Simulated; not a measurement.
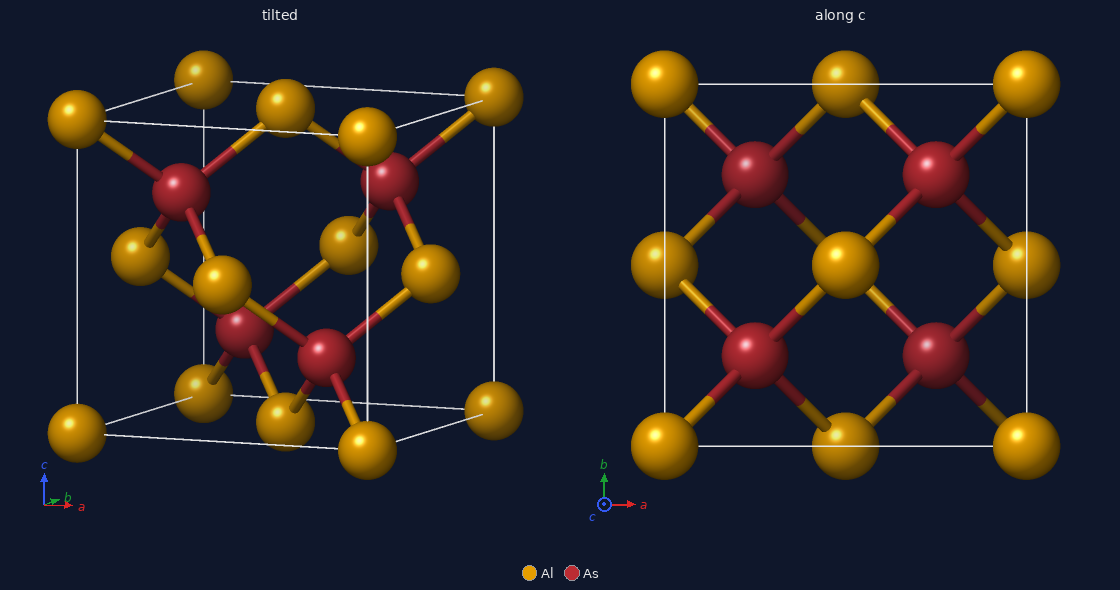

A ball-and-stick rendering, viewed slightly off an axis and along the c axis. The conventional unit cell is outlined; an atom on or near a face, edge or corner is repeated at each equivalent position. Cell: a = 5.73 Å, b = 5.73 Å, c = 5.73 Å, α = 90.00°, β = 90.00°, γ = 90.00°.

Origin of the cell: a structure as deposited in the Crystallography Open Database. Earlier steps of the study may have refined or changed the cell and positions. A calculation with the program used it as input.

Caption:

The formula is AlAs. The lattice is face-centred cubic and the space group F-43m (No. 216). It belongs to the family called zinc blende (sphalerite type). It has 8 atoms to the cell (4 Al, 4 As). Each Al atom is coordinated by four As in a tetrahedral arrangement at about 2.5 Å. Each As atom has four Al in a tetrahedral arrangement at about 2.5 Å around it. The bonds build a three-dimensional framework.

Theory: DFT PBEsol, scalar-relativistic, plane waves, PAW. Numerical settings: plane-wave cutoff 420 eV, k-points about 0.24 Å⁻¹ apart, Gaussian smearing of 0.02 eV, no spin polarisation.

Predict the gap.

A semiconductor at this level, with a gap of 1.39 eV, indirect.

State the Bader charges by element.

Al +1.93 e; As -1.93 e.

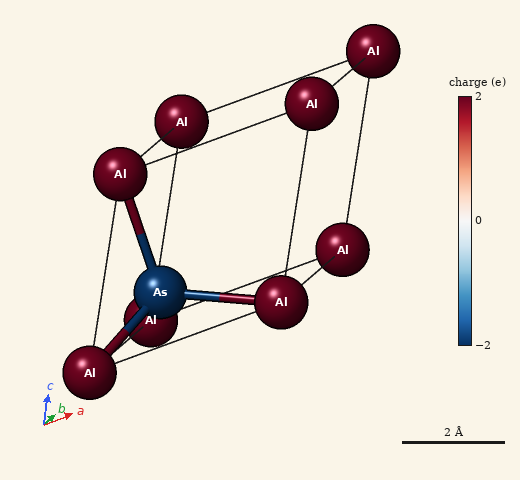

The atoms coloured by those charges. The run's cell of 2 atoms is drawn, so axes and origin can differ from the first picture.

Has the structure come to rest?

No. All forces vanish to within 0.01 eV/Å. The pressure is -1.9 GPa, so the cell would contract.

Time and hardware: the PBEsol single point behind this (2 atoms in its input) took 33 s of wall time on one thread of Intel Xeon Platinum 8259CL (Skylake/Cascade Lake), with a peak memory of 0.39 GiB. Launch command: `dft run input.yaml --threads 1 --pin off --max-ram 2560MiB --backend cpu --events-out ev --progress --plain --runs-dir out`. The host was shared, and the program was a development build.
